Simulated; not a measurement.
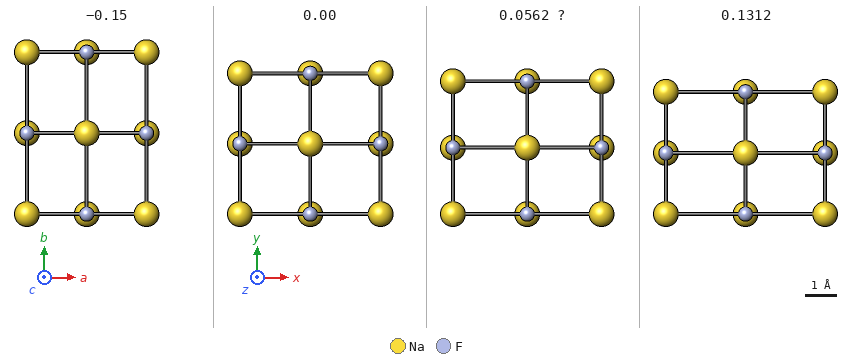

Energy scan for solid NaF (Fm-3m), in which the cell is strained along x and oppositely along y, with the atoms kept at their fractional coordinates. x, y and z are the Cartesian axes of the input. A ball-and-stick model of the conventional cell (4 times the calculation's cell), seen along the c axis. Lengths and directions refer to the drawn axes.

Level of theory: DFT r2SCAN, scalar-relativistic, plane waves, PAW. Set-up: plane-wave cutoff 500 eV; k-point mesh 8 × 8 × 8; occupations gaussian; smearing width 0.05 eV; no spin polarisation. Energies (free energies at the smearing named) are counted from the cell as listed in its source, which wasn't relaxed.

```csv
strain,E − E(ref) (meV/atom)
−0.1500,194.8
−0.0750,37.7
0.0000,0.0
0.0187,2.1
0.0375,8.8
0.0562,?
0.0937,61.9
0.1125,94.8
0.1312,138.1
```

Question: Estimate the missing energy from the other rows, and compare with the calculation.

Answer: A straight line between the two neighbours gives 26.5 meV/atom. A cubic through the four nearest rows (0.0187, 0.0375, 0.0937, 0.1125) gives, with Lagrange weights, (−0.2985)(2.1) + (0.9991)(8.8) + (0.4982)(61.9) + (−0.1988)(94.8) = 20.2 meV/atom. The calculation gives 20.3 meV/atom, so the cubic is 0.1 meV/atom too low and the straight line 6.2 meV/atom too high, as the curve bends upwards here.

The whole profile:

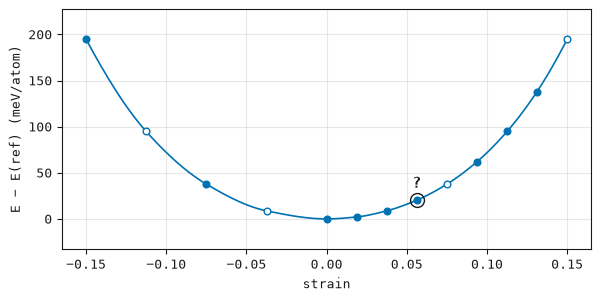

Time and hardware: 9 of the runs behind this (r2SCAN single point; inputs of 2 atoms) needed 0.96 to 2.7 s of wall time each (median 2.2 s), on one thread (processor not recorded). The program was a development build.
